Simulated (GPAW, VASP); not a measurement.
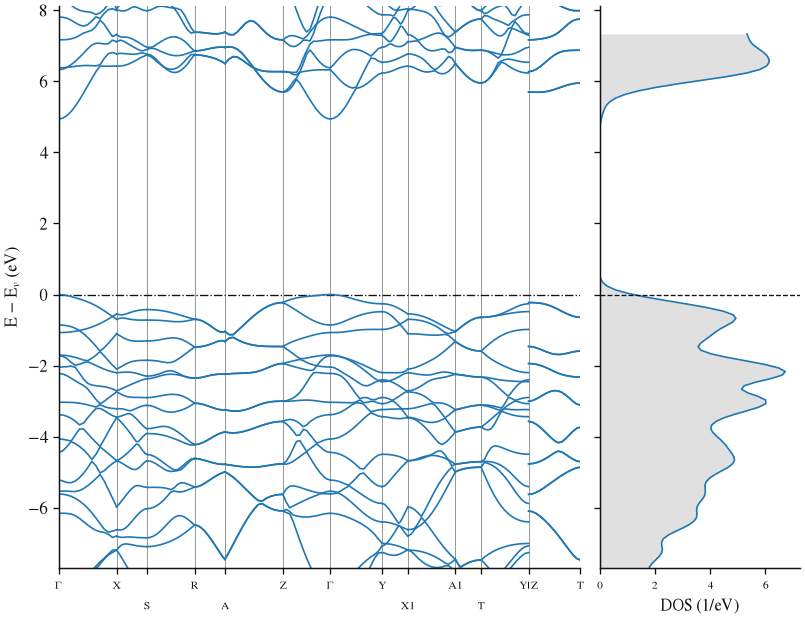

Band structure and density of states. Energies are counted from the top of the valence band. The DOS curve is built from the levels of the k mesh with Gaussians 0.55 eV wide, which also blur the band edges; ripples of that width can come from the mesh.

### Which system does the plot belong to?
A. wurtzite CdSe, space group P6_3mc, 4 atoms in the cell (a = 4.300 Å, c = 7.020 Å (hexagonal axes)); LDA
B. NiAs-type TiAs, space group P6_3/mmc, 4 atoms in the cell (a = 3.680 Å, c = 6.024 Å (hexagonal axes)); PBEsol+SOC
C. HfO2, space group I4/mmm, 3 atoms in the primitive cell (a = 3.545 Å, c = 5.115 Å (tetragonal axes)); PBEsol
D. Si2N2O, space group Cmc2_1, 10 atoms in the primitive cell (a = 5.25 Å, b = 5.25 Å, c = 4.87 Å, α = 90.00°, β = 90.00°, γ = 63.45°); PBEsol

D. The material is gapped. The gap along this path is 4.94 eV and direct: both edges lie at Γ. The top valence level at Γ is a single band, not degenerate (spin aside). The top valence band spans 1.1 eV and the lowest conduction band 1.8 eV.

VASP; PBEsol, VASP PAW PBE potentials, release 64 (Si, N, O), no spin polarisation, no spin-orbit coupling, 8×8×8 k mesh, 450 eV cutoff.

The PAW data sets were made with another functional. LDA, GGA and most meta-GGA functionals understate gaps. The cell comes from a database of computed structures, and whether it is the stable form of this composition wasn't checked. The cell was derived from a database entry in an earlier step, so it needn't be the measured one. In reduced coordinates of the cell that was run, X is (0.346, −0.346, 0), S is (0, −0.5, 0), R is (0, −0.5, −0.5), A is (0.346, −0.346, −0.5), Z is (0, 0, −0.5), Y is (−0.5, −0.5, 0), X1 is (−0.346, −0.654, 0), A1 is (−0.346, −0.654, −0.5) and T is (−0.5, −0.5, −0.5).

Wall times: LDA band structure in GPAW (4 atoms), 76 s on one thread of Intel Xeon Platinum 8581C (Emerald Rapids); PBEsol band structure in GPAW (2 runs, 3 to 4 atoms), 88 s to 2.3 min each on one thread of Arm Neoverse V2. The times give a sense of scale, and aren't a controlled comparison. The hosts were shared, so the times are rough.
